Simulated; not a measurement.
# What a change does: geometry relaxation on CeAg

System: CeAg (2 atoms in the cell).
Method of run 1: DFT with r2SCAN, PAW plane waves, no spin polarisation.

The structure derives from an entry of the Crystallography Open Database. Text and figures count atoms from 1; the logs count them from 0 in places.

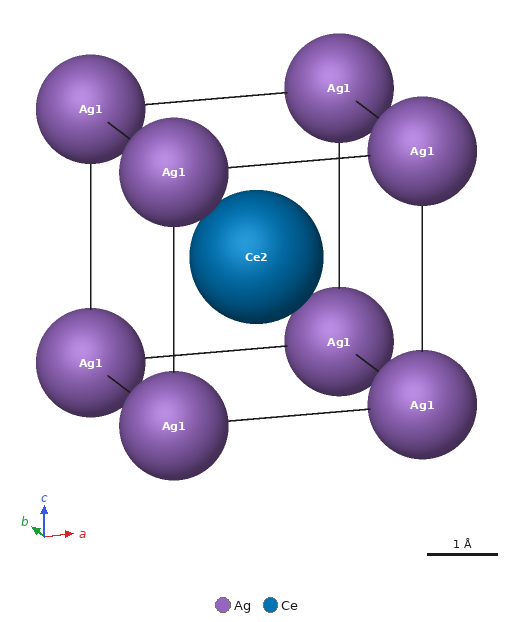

Fig. 1: The starting structure (spheres-only view of the cell of the calculation, seen slightly off an axis; atoms are numbered from 1 in the order of the input).

## The input, run 1
```yaml
crystal:
  lattice:
    - [3.756608, 0.0, 0.0]
    - [0.0, 3.756608, 0.0]
    - [0.0, 0.0, 3.756608]
  atoms:
    - { symbol: Ag, position: [0.0, 0.0, 0.0] }
    - { symbol: Ce, position: [0.5, 0.5, 0.5] }
  symmetry: { tolerance: 0.0003 }
kpoints:
  mp_grid: { grid: [5, 5, 5], shift: [0, 0, 0] }
magnetization:
  spin_polarized: false
scf:
  occupations: { method: fermi_dirac, width: 0.0241 }
hamiltonian:
  pseudopotentials: { kind: paw }
  xc: r2scan
basis:
  ecutwfc: 500
output:
  forces: true
  stress: true
  eigenvalues: true
relax:
  max_steps: 40
  cell: {}
```

Command:
```bash
dft run input.yaml --threads 1 --pin off --max-ram 2560MiB --backend cpu --events-out ev --progress --plain --runs-dir out
```

Hardware: 1 thread of an x86-64 CPU, shared host.

## Output, shortened to warnings, some set-up lines, iterations and results (run 1)
```
Basis set: ecut = 500 eV, 1357 PW (Γ), exchange–correlation on 120×120×120 points (64 copies of the dense FFT grid, shifted against one another)
Symmetry: 48 space group operations
k-points: 10 of 125
Initial density: superposition of atomic densities (chi_scale 0.1, normalization cell, long waves kept (reshape's long-wave potential 0.00 eV rms))
[...]
SCF iter   1: F=—  HF=-14197.392441 eV  |F-HF|=—  |Δ(HF+E_count)|=         —  Δρ=1.60e-1  dr2=9.96e0  dr2_τ=1.55e-1  ethr=3.10e-3  ⟨swp⟩=4.3  Hψ=958  notcnv=0
SCF iter   2: F=—  HF=-14194.004437 eV  |F-HF|=—  |Δ(HF+E_count)|=    3.39e0  Δρ=7.04e-2  dr2=1.15e0  dr2_τ=2.83e-1  ethr=3.10e-3  ⟨swp⟩=3.5  Hψ=665  notcnv=0  defer=21
SCF iter   3: F=—  HF=-14193.473534 eV  |F-HF|=—  |Δ(HF+E_count)|=   5.31e-1  Δρ=3.09e-2  dr2=1.61e-1  dr2_τ=7.98e-2  ethr=3.10e-3  ⟨swp⟩=3.1  Hψ=575  notcnv=0  defer=21
SCF iter   4: F=—  HF=-14193.867860 eV  |F-HF|=—  |Δ(HF+E_count)|=   3.94e-1  Δρ=7.72e-3  dr2=1.61e-2  dr2_τ=2.90e-3  ethr=5.18e-4  ⟨swp⟩=2.8  Hψ=503  notcnv=0  defer=15
SCF iter   5: F=—  HF=-14193.707259 eV  |F-HF|=—  |Δ(HF+E_count)|=   1.61e-1  Δρ=3.85e-3  dr2=6.63e-3  dr2_τ=2.25e-4  ethr=5.21e-5  ⟨swp⟩=3.1  Hψ=541  notcnv=0  defer=11
[... 53 lines ...]
SCF iter   5: F=—  HF=-14193.604526 eV  |F-HF|=—  |Δ(HF+E_count)|=   2.70e-9  Δρ=1.10e-6  dr2=3.55e-10  dr2_τ=7.44e-11  ethr=8.43e-12  ⟨swp⟩=2.0  Hψ=367  notcnv=0
SCF iter   6: F=—  HF=-14193.604526 eV  |F-HF|=—  |Δ(HF+E_count)|=  4.02e-10  Δρ=5.82e-7  dr2=1.28e-10  dr2_τ=1.28e-11  ethr=1.14e-12  ⟨swp⟩=2.0  Hψ=417  notcnv=0
SCF iter   7: F=-14193.604526 eV  HF=-14193.604526 eV  |F-HF|=3.64e-12  |Δ(HF+E_count)|=  7.82e-11  Δρ=1.40e-7  dr2=7.82e-12  dr2_τ=1.87e-13  ethr=1.00e-12  ⟨swp⟩=4.4  …
SCF 6 converged in 7 iterations: F = -14193.604526 eV  dr2 = 7.82e-12
relax step   5: F+E_penalty+E_count = -14193.60452589 eV  Δ(F+E_penalty+E_count) = +6.504e-4 eV  max|allowed force component| = 8.546e-31 eV/Å  Δτ_max = 0.0000 Å  P = -0.012 …
basis re-selected at this cell: Δ(F+E_penalty+E_count) = +6.504e-4 eV, ΔP = -0.011 GPa vs the last step (what re-selecting the basis moved, of the pressure what is left beyond the Pulay correction that the steps carried, after the strain that the cell walked since its last selection, with what the …
SCF converged after 7 iterations
Free energy (F): -14193.604526 eV
Harris-Foulkes:  -14193.604526 eV  (|F-HF|=3.64e-12)
Internal energy: -14193.593726 eV  (E = F + TS)
E sigma→0 (E₀):  -14193.599126 eV
Entropy (-TS):   -0.010800 eV (-5.400 meV/atom)
Fermi energy:    14.609578 eV
--- Per-component energies (eV) ---
  E_band       = -329.868031
  E_kinetic    = 897.751130
  E_local      = -3245.625681  (includes V_loc(G=0)·N_el)
  E_nonlocal   = 35.287775
  E_hartree    = 1433.970161
  E_xc         = -397.603592
  E_vxc        = -541.492490  (∫ρ·V_xc dr)
  E_paw        = -9416.604283  (= ΣΔE_a)
  E_vpaw       = -378.174399  (= ΣTr[D̂ρ^β])
  E_aug_tail   = 0.000062  (compensation charges beyond the density's cutoff)
  E_vtau       = 34.445149  (kinetic-family band-sum trace: ∫τ·v_τ [+ j·A + Jᵃ·Aᵃ] dr)
  E_ewald      = -3500.342364
  E_core_change = -0.426934  (= ΣΔE_core)
  E_smearing   = -0.010800  (= −TS)
  E_closure    = 0.000000  (closes the sum)
  Σ components = -14193.604526   (vs F -14193.604526, Δ=0.00e0)
--- Forces (eV/Å), atoms counted from 1 ---
  atom   1  Ag    -0.00000000     0.00000000     0.00000000
  atom   2  Ce     0.00000000     0.00000000     0.00000000
  max |Σ_I F_I| component: 1.71e-30 eV/Å
--- Stress (GPa, compression-positive) ---
       -0.011789      -0.000000       0.000000
       -0.000000      -0.011789       0.000000
        0.000000       0.000000      -0.011789
  P = ⅓ Tr σ = -0.0118 GPa (-0.118 kbar)
--- Relaxed structure (4 steps of the walk, 4 accepted, 1 SCFs on fresh bases) ---
  F+E_penalty+E_count = -14193.60452589 eV   max|allowed force component| = 8.546e-31 eV/Å   (the final SCF, on the basis selected at the relaxed cell)
  cell:  # Å, volume = 50.6265 Å³
    - [3.69935556511513, 1.2839532962581578e-34, -7.0617431294198645e-34]
[...]
```

The input of run 2 differs as follows (lines with − go, lines with + come):
```diff
-  occupations: { method: fermi_dirac, width: 0.0241 }
+  occupations: { method: tetrahedron }
+  initial_density: { chi_scale: 0.0 }
```

What does this change do to the results?

The energy of run 2 (smearing taken to zero) is 15.3 meV per atom lower, which comes mainly from the change of smearing; a solver setting shouldn't move a converged energy. The volume per atom goes from 25.31 to 25.47 Å³.

## Output, shortened to warnings, some set-up lines, iterations and results (run 2)
```
Warning: relax: with tetrahedron occupations the Hellmann–Feynman forces and the energy need not agree along the walk (scf.occupations.method in the input reference, under Limitations); prefer a smearing scheme for the relaxation and re-run the relaxed geometry with tetrahedron occupations for the final energies/DOS
Warning: output.forces, output.stress, relax.cell or npt_langevin: where a Kohn–Sham band that disperses or a degenerate level is filled in part under the method tetrahedron, the forces or the stress that this run publishes need not agree with its energy (scf.occupations.method in the input reference, under Limitations); prefer a smearing scheme for the forces or the stress
Basis set: ecut = 500 eV, 1357 PW (Γ), exchange–correlation on 120×120×120 points (64 copies of the dense FFT grid, shifted against one another)
Symmetry: 48 space group operations
k-points: 10 of 125
Initial density: superposition of atomic densities (chi_scale 0, normalization cell)
[...]
SCF iter   1: F=—  HF=-14198.050083 eV  |F-HF|=—  |Δ(HF+E_count)|=         —  Δρ=1.90e-1  dr2=1.45e1  dr2_τ=7.20e-2  ethr=3.10e-3  ⟨swp⟩=4.5  Hψ=802  notcnv=0
SCF iter   2: F=—  HF=-14193.178044 eV  |F-HF|=—  |Δ(HF+E_count)|=    4.87e0  Δρ=6.58e-2  dr2=1.25e0  dr2_τ=2.56e-1  ethr=3.10e-3  ⟨swp⟩=7.4  Hψ=653  notcnv=0
SCF iter   3: F=—  HF=-14194.355847 eV  |F-HF|=—  |Δ(HF+E_count)|=    1.18e0  Δρ=1.63e-1  dr2=1.40e1  dr2_τ=2.86e-2  ethr=3.10e-3  ⟨swp⟩=4.5  Hψ=500  notcnv=0  defer=1  …
SCF iter   4: F=—  HF=-14194.623575 eV  |F-HF|=—  |Δ(HF+E_count)|=   2.68e-1  Δρ=1.21e-1  dr2=6.93e0  dr2_τ=4.20e-1  ethr=3.10e-3  ⟨swp⟩=5.3  Hψ=624  notcnv=0  defer=1
SCF iter   5: F=—  HF=-14195.331156 eV  |F-HF|=—  |Δ(HF+E_count)|=   7.08e-1  Δρ=1.21e-1  dr2=8.26e0  dr2_τ=7.71e-3  ethr=3.10e-3  ⟨swp⟩=5.2  Hψ=501  notcnv=0
[... 56 lines ...]
SCF iter   6: F=—  HF=-14193.629730 eV  |F-HF|=—  |Δ(HF+E_count)|=   7.10e-8  Δρ=3.02e-7  dr2=3.16e-11  dr2_τ=1.11e-11  ethr=1.75e-12  ⟨swp⟩=2.1  Hψ=521  notcnv=0
SCF iter   7: F=—  HF=-14193.629730 eV  |F-HF|=—  |Δ(HF+E_count)|=   2.20e-8  Δρ=2.16e-7  dr2=2.45e-11  dr2_τ=2.77e-13  ethr=1.00e-12  ⟨swp⟩=5.9  Hψ=904  notcnv=0
SCF iter   8: F=-14193.629730 eV  HF=-14193.629730 eV  |F-HF|=3.64e-12  |Δ(HF+E_count)|=   7.63e-8  Δρ=7.91e-8  dr2=2.53e-12  dr2_τ=2.86e-14  ethr=1.00e-12  ⟨swp⟩=5.0  Hψ=877 …
SCF 5 converged in 8 iterations: F = -14193.629730 eV  dr2 = 2.53e-12
relax step   4: F+E_penalty+E_count = -14193.62972957 eV  Δ(F+E_penalty+E_count) = +3.021e-4 eV  max|allowed force component| = 6.245e-31 eV/Å  Δτ_max = 0.0000 Å  P = -0.043 …
basis re-selected at this cell: Δ(F+E_penalty+E_count) = +3.021e-4 eV, ΔP = -0.006 GPa vs the last step (what re-selecting the basis moved, of the pressure what is left beyond the Pulay correction that the steps carried, after the strain that the cell walked since its last selection, with what the …
SCF converged after 8 iterations
Stability not checked: this state was not tested for a lower state beside it, because cold or Methfessel-Paxton smearing, or corrected tetrahedra, fill the levels in a way that the test cannot read (fill_not_monotonic; see scf.lower_state_search)
Free energy (F): -14193.629730 eV
Harris-Foulkes:  -14193.629730 eV  (|F-HF|=3.64e-12)
Internal energy: -14193.616271 eV  (E = F + TS)
E sigma→0 (E₀):  -14193.629730 eV
Entropy (-TS):   -0.013459 eV (-6.729 meV/atom)
Fermi energy:    14.447374 eV
--- Per-component energies (eV) ---
  E_band       = -332.587370
  E_kinetic    = 897.141902
  E_local      = -3257.580061  (includes V_loc(G=0)·N_el)
  E_nonlocal   = 35.895126
  E_hartree    = 1438.505067
  E_xc         = -397.379838
  E_vxc        = -541.176119  (∫ρ·V_xc dr)
  E_paw        = -9416.805591  (= ΣΔE_a)
  E_vpaw       = -378.313193  (= ΣTr[D̂ρ^β])
  E_aug_tail   = 0.000061  (compensation charges beyond the density's cutoff)
  E_vtau       = 34.434831  (kinetic-family band-sum trace: ∫τ·v_τ [+ j·A + Jᵃ·Aᵃ] dr)
  E_ewald      = -3492.966002
  E_core_change = -0.426934  (= ΣΔE_core)
  E_smearing   = -0.013459  (= −TS)
  E_closure    = 0.000000  (closes the sum)
  Σ components = -14193.629730   (vs F -14193.629730, Δ=0.00e0)
--- Forces (eV/Å), atoms counted from 1 ---
  atom   1  Ag     0.00000000     0.00000000     0.00000000
  atom   2  Ce     0.00000000     0.00000000    -0.00000000
  max |Σ_I F_I| component: 2.43e-30 eV/Å
--- Stress (GPa, compression-positive) ---
       -0.043206      -0.000000       0.000000
       -0.000000      -0.043206       0.000000
        0.000000       0.000000      -0.043206
  P = ⅓ Tr σ = -0.0432 GPa (-0.432 kbar)
--- Relaxed structure (3 steps of the walk, 3 accepted, 1 SCFs on fresh bases) ---
  F+E_penalty+E_count = -14193.62972957 eV   max|allowed force component| = 6.245e-31 eV/Å   (the final SCF, on the basis selected at the relaxed cell)
  cell:  # Å, volume = 50.9480 Å³
    - [3.7071677756542543, 6.620384183831123e-35, -1.925929944387236e-34]
[...]
```

## The two runs side by side

| quantity | run 1 | run 2 |
| --- | --- | --- |
| outcome | converged | converged |
| free energy per atom (eV) | −7096.8023 | −7096.8149 |
| energy per atom, smearing taken to zero (eV) | −7096.7996 | −7096.8149 |
| pressure (GPa) | −0.01 | −0.04 |
| volume per atom (Å³) | 25.31 | 25.47 |
| largest force (eV/Å) | 0.000 | 0.000 |
| irreducible k-points | 10 | 10 |
| wall time (shared host) | 24 s | 22 s |

For both runs: The f shell of Ce is treated without spin polarisation, U or localised f states, so volume, moduli and energies can differ much from those of the real material. For run 2: Warnings: forces and stress from tetrahedron occupations may miss the slope of the energy.
